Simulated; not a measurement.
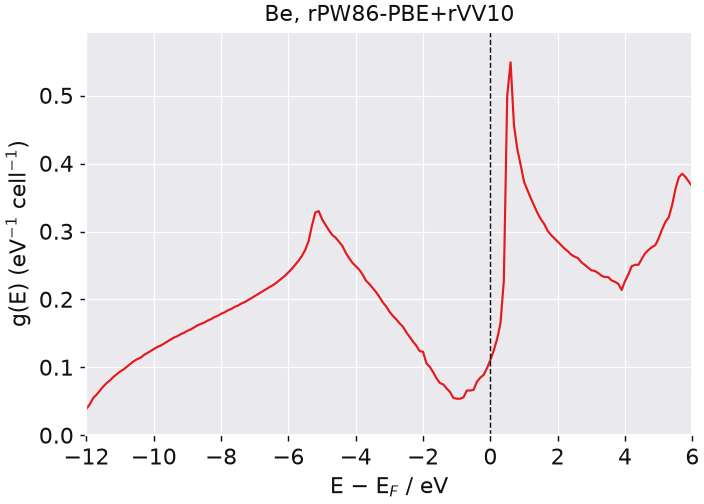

Density of states. Energies are counted from the Fermi level.

Calculation on bcc Be, space group Im-3m, 1 atom in the primitive cell; cubic a = 2.506 Å.

Computed with an electronic-structure code: rPW86-PBE+rVV10, built-in PAW, no spin polarisation, no spin-orbit coupling, 15×15×15 k mesh in the self-consistent step, 420 eV cutoff, Gaussian smearing of 0.15 eV.

> Metal or insulator, and how many states lie at the Fermi level?

It is a metal. The density of states at the Fermi level is about 0.11 per eV and cell (mean within 0.25 eV).

The density of states comes from the program's own step for it, whose mesh and broadening can differ from those of the self-consistent step. The PAW data sets were made with another functional. This isn't the form of Be at room conditions, which is hcp.

Timing: the run behind this took 1.6 s of wall time on one thread of Intel Xeon at 2.6 GHz (Ice Lake), with a peak memory of 0.33 GiB. The host was shared with other jobs. The program was a development build.
